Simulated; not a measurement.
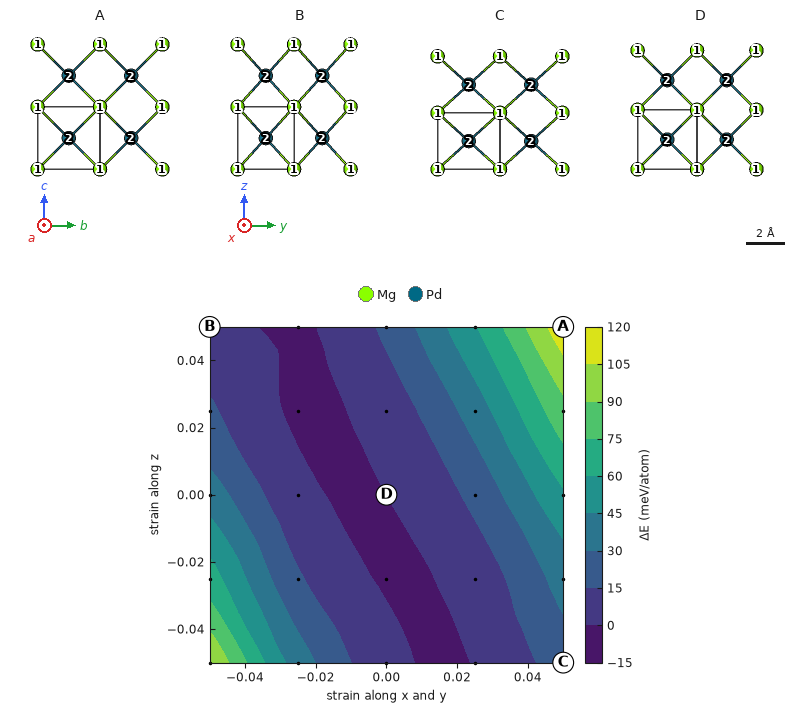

Solid MgPd (Pm-3m): the cell is strained equally along x and y and separately along z, with the atoms kept at their fractional coordinates. x, y and z are the Cartesian axes of the input. The map is interpolated between the computed points (dots). The lettered frames are marked on it. A ball-and-stick model of the cell of the calculation, repeated 2 × 2 × 2 with one cell outlined, seen along the a axis.

Level of theory: DFT PBEsol, scalar-relativistic, plane waves, PAW. Set-up: plane-wave cutoff 420 eV; k-point mesh 16 × 16 × 16; occupations gaussian; smearing width 0.15 eV; no spin polarisation. Energies (free energies at the smearing named) are counted from the cell as listed in its source, which wasn't relaxed.

Where is the lowest point of the map, and what else does it tell?

Answer. In pairs of (strain along x and y; strain along z): the lowest computed point lies at (−0.025, 0.025) (−1.7 meV/atom), the highest at (0.050, 0.050) (115.5 meV/atom). The valley is tilted: raising the in-plane strain is made harder by raising the strain along z. Over the ranges scanned the energy rises more along the first axis, the in-plane strain. The pressure runs from −11.7 GPa at (0.050, 0.050) to 19.6 GPa at (−0.050, −0.050). The frames lie at A (0.050, 0.050): 115.5 meV/atom, B (−0.050, 0.050): 3.4 meV/atom, C (0.050, −0.050): 21.9 meV/atom, D (0.000, 0.000): 0.0 meV/atom.

Run times: 25 of the runs behind this (PBEsol single point; inputs of 2 atoms) took 3.8 to 14 s of wall time each (median 9.5 s), on one thread of Arm Neoverse V1. Launch command: `dft run input.yaml --threads 1 --pin off --max-ram 2560MiB --backend cpu --events-out ev --progress --plain --runs-dir out`. The hosts were shared, and the program was a development build.
